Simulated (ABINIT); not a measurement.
# Single-point calculation of SrCrO3 (part 1 of 2)

The run: single-point calculation of SrCrO3 (5 atoms in the cell). Method and program: Kohn-Sham DFT of a periodic cell, PBE, JTH PAW PBE v2.0, spin-polarised (ABINIT 10.8.3).

The structure derives from a Materials Project entry.

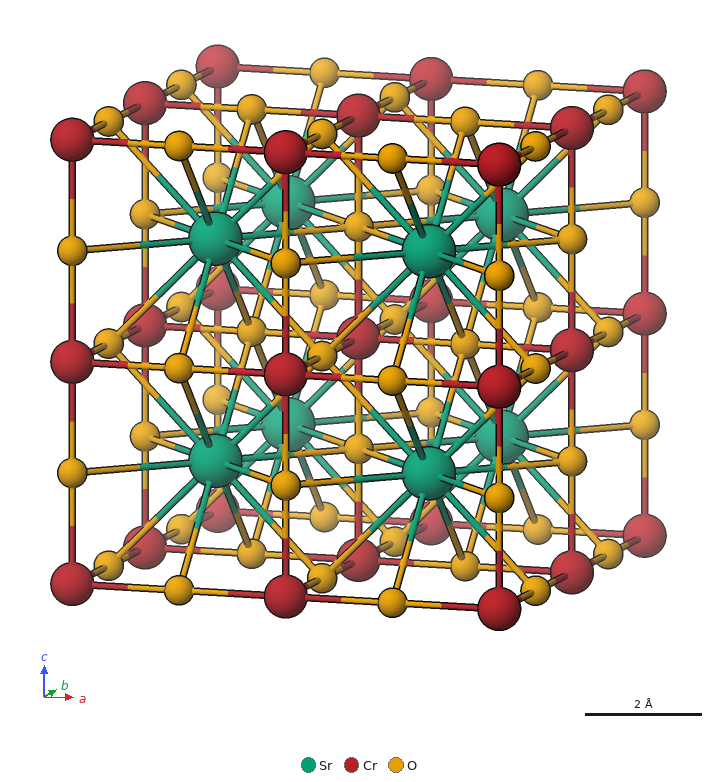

Fig. 1: The structure as given in the input (ball-and-stick view of the cell of the calculation, repeated 2 × 2 × 2, seen slightly off an axis).

### Summary

```json
{"quantity": "outcome", "value": "converged"}
{"quantity": "space group (tolerance 0.01 Å)", "value": "Pm-3m (221)"}
{"quantity": "electrons treated", "value": "42"}
{"quantity": "free energy", "value": "−4547.3373 eV"}
{"quantity": "Fermi energy", "value": "6.571 eV"}
{"quantity": "gap on the k-point mesh", "value": "none (metallic)"}
{"quantity": "net moment of the cell", "value": "2.00 μB"}
{"quantity": "pressure", "value": "−6.07 GPa"}
{"quantity": "largest force (length of the vector)", "value": "under 0.001 eV/Å"}
{"quantity": "hardware", "value": "1 thread of Arm Neoverse V2, 24 GiB of memory available, shared host"}
{"quantity": "wall time", "value": "2 min"}
{"quantity": "peak memory", "value": "0.2 GiB"}
```

### Remarks

The cell is under a tension of 6.1 GPa at this level, so it is not at its equilibrium volume.

### Input file
```
# Pseudopotentials
pp_dirpath "./"
pseudos "Sr.GGA_PBE-JTH.xml, Cr.GGA_PBE-JTH.xml, O.GGA_PBE-JTH.xml"

# Structure
structure "poscar:POSCAR"
natom 5

# Plane-wave basis
ecut 625.861884 eV
pawecutdg 45.0

# k points
kptopt 1
ngkpt 7 7 7
nshiftk 1
shiftk 0.0 0.0 0.0

# Exchange and correlation
ixc 11

# Bands and occupations
nband 26
occopt 3
tsmear 0.00183747

# Spin
nsppol 2
spinat
     0.0000000000     0.0000000000     0.0000000000
     0.0000000000     0.0000000000     3.0000000000
     0.0000000000     0.0000000000     0.0000000000
     0.0000000000     0.0000000000     0.0000000000
     0.0000000000     0.0000000000     0.0000000000

# SCF cycle
nstep 100
tolvrs 1.0e-9

# Output
iomode 3
prtwf 0
prtden 0
prteig 0
prtebands 0
enunit 1
```

### File POSCAR
```
SrCrO3
1.0
    3.8932040000      0.0000000000      0.0000000000
    0.0000000000      3.8932040000      0.0000000000
    0.0000000000      0.0000000000      3.8932040000
Sr Cr O
1 1 3
Direct
    0.5000000000      0.5000000000      0.5000000000  Sr
    0.0000000000      0.0000000000      0.0000000000  Cr
    0.0000000000      0.0000000000      0.5000000000  O
    0.0000000000      0.5000000000      0.0000000000  O
    0.5000000000      0.0000000000      0.0000000000  O
```

Launched with:
```bash
abinit run.abi > log 2>&1
```

### What the program printed
```
.Version 10.8.3 of ABINIT
 Symmetries : space group Pm -3 m (#221); Bravais cP (primitive cubic)
================================================================================
 Values of the parameters that define the memory need of the present run
     intxc =       0    ionmov =       0      iscf =      17    lmnmax =      18
     lnmax =       6     mgfft =      32  mpssoang =       3    mqgrid =    3001
     natom =       5  nloc_mem =       2    nspden =       2   nspinor =       1
    nsppol =       2      nsym =      48    n1xccc =       1    ntypat =       3
    occopt =       3   xclevel =       2
       mpw =        2116          nfft =       32768          nkpt =          20
 PAW method is used; the additional fine FFT grid is defined by:
   mgfftf=        48    nfftf =    110592
================================================================================
================================================================================

--------------------------------------------------------------------------------
------------- Echo of variables that govern the present computation ------------
--------------------------------------------------------------------------------
 -outvars: echo values of preprocessed input variables --------
            acell      1.0000000000E+00  1.0000000000E+00  1.0000000000E+00 Bohr
              amu      8.76200000E+01  5.19961000E+01  1.59994000E+01
             ecut      2.30000000E+01 Hartree
           enunit           1
              ixc          11
         kptrlatt        7    0    0      0    7    0      0    0    7
          kptrlen      5.14996252E+01
            natom           5
            nband          26
            ngfft          32      32      32
          ngfftdg          48      48      48
             nkpt          20
           nspden           2
           nsppol           2
            nstep         100
             nsym          48
           ntypat           3
           occopt           3
        pawecutdg      4.50000000E+01 Hartree
         pawxcdev           0
           prtden           0
        prtebands           0
           prteig           0
            prtwf           0
            rprim      7.3570893123E+00  0.0000000000E+00  0.0000000000E+00
                       0.0000000000E+00  7.3570893123E+00  0.0000000000E+00
                       0.0000000000E+00  0.0000000000E+00  7.3570893123E+00
          spgroup         221
           spinat      0.0000000000E+00  0.0000000000E+00  0.0000000000E+00
                       0.0000000000E+00  0.0000000000E+00  3.0000000000E+00
                       0.0000000000E+00  0.0000000000E+00  0.0000000000E+00
                       0.0000000000E+00  0.0000000000E+00  0.0000000000E+00
                       0.0000000000E+00  0.0000000000E+00  0.0000000000E+00
           tolvrs      1.00000000E-09
           tsmear      1.83747000E-03 Hartree
            typat      1  2  3  3  3
           useylm           1
           xangst      1.9466020000E+00  1.9466020000E+00  1.9466020000E+00
                       0.0000000000E+00  0.0000000000E+00  0.0000000000E+00
                       0.0000000000E+00  0.0000000000E+00  1.9466020000E+00
                       0.0000000000E+00  1.9466020000E+00  0.0000000000E+00
                       1.9466020000E+00  0.0000000000E+00  0.0000000000E+00
            xcart      3.6785446561E+00  3.6785446561E+00  3.6785446561E+00
                       0.0000000000E+00  0.0000000000E+00  0.0000000000E+00
                       0.0000000000E+00  0.0000000000E+00  3.6785446561E+00
                       0.0000000000E+00  3.6785446561E+00  0.0000000000E+00
                       3.6785446561E+00  0.0000000000E+00  0.0000000000E+00
             xred      5.0000000000E-01  5.0000000000E-01  5.0000000000E-01
                       0.0000000000E+00  0.0000000000E+00  0.0000000000E+00
                       0.0000000000E+00  0.0000000000E+00  5.0000000000E-01
                       0.0000000000E+00  5.0000000000E-01  0.0000000000E+00
                       5.0000000000E-01  0.0000000000E+00  0.0000000000E+00
            znucl       38.00000   24.00000    8.00000

================================================================================

 chkinp: Checking input parameters for consistency.

================================================================================
== DATASET  1 ==================================================================

--- !DatasetInfo
iteration_state: {dtset: 1, }
dimensions: {natom: 5, nkpt: 20, mband: 26, nsppol: 2, nspinor: 1, nspden: 2, mpw: 2116, }
cutoff_energies: {ecut:  23.0, pawecutdg:  45.0, }
electrons: {nelect:   4.20000000E+01, charge:   0.00000000E+00, occopt:   3.00000000E+00, tsmear:   1.83747000E-03, }
meta: {optdriver: 0, ionmov: 0, optcell: 0, iscf: 17, paral_kgb: 0, }
...

 Exchange-correlation functional for the present dataset will be:
  GGA: Perdew-Burke-Ernzerhof functional - ixc=11
  J.P.Perdew, K.Burke, M.Ernzerhof, PRL 77, 3865 (1996)

 Real(R)+Recip(G) space primitive vectors, cartesian coordinates (Bohr,Bohr^-1):
 R(1)=  7.3570893  0.0000000  0.0000000  G(1)=  0.1359233  0.0000000  0.0000000
 R(2)=  0.0000000  7.3570893  0.0000000  G(2)=  0.0000000  0.1359233  0.0000000
 R(3)=  0.0000000  0.0000000  7.3570893  G(3)=  0.0000000  0.0000000  0.1359233
 Unit cell volume ucvol=  3.9821543E+02 bohr^3
 Angles (23,13,12)=  9.00000000E+01  9.00000000E+01  9.00000000E+01 degrees

 Coarse grid specifications (used for wave-functions):

 getcut: wavevector=  0.0000  0.0000  0.0000  ngfft=  32  32  32
         ecut(hartree)=     23.000   => boxcut(ratio)=   2.01472

 Fine grid specifications (used for densities):

 getcut: wavevector=  0.0000  0.0000  0.0000  ngfft=  48  48  48
         ecut(hartree)=     45.000   => boxcut(ratio)=   2.16055

--- Pseudopotential description ------------------------------------------------
- pspini: atom type   1  psp file is ./Sr.GGA_PBE-JTH.xml
 Pseudopotential format is: paw10
 basis_size (lnmax)=  6 (lmn_size= 18), orbitals=   0   0   1   1   2   2
 Spheres core radius: rc_sph= 2.20669967
 Shapefunction is SIN type: shapef(r)=[sin(pi*r/rshp)/(pi*r/rshp)]**2
 Radius for shape functions =  1.70850426
 Compensation charge density is not taken into account in XC energy/potential

- pspini: atom type   2  psp file is ./Cr.GGA_PBE-JTH.xml
 Pseudopotential format is: paw10
 basis_size (lnmax)=  6 (lmn_size= 18), orbitals=   0   0   1   1   2   2
 Spheres core radius: rc_sph= 2.10817612
 Shapefunction is SIN type: shapef(r)=[sin(pi*r/rshp)/(pi*r/rshp)]**2
 Radius for shape functions =  1.80035846
 Compensation charge density is not taken into account in XC energy/potential

- pspini: atom type   3  psp file is ./O.GGA_PBE-JTH.xml
 Pseudopotential format is: paw10
 basis_size (lnmax)=  4 (lmn_size=  8), orbitals=   0   0   1   1
 Spheres core radius: rc_sph= 1.41465230
 Shapefunction is SIN type: shapef(r)=[sin(pi*r/rshp)/(pi*r/rshp)]**2
 Radius for shape functions =  1.20231231
 Compensation charge density is not taken into account in XC energy/potential

   2.69255581E+03                                ecore*ucvol(ha*bohr**3)
--------------------------------------------------------------------------------

================================================================================

--- !BeginCycle
iteration_state: {dtset: 1, }
solver: {iscf: 17, nstep: 100, nline: 4, wfoptalg: 10, }
tolerances: {tolvrs: 1.00E-09, }
...
```
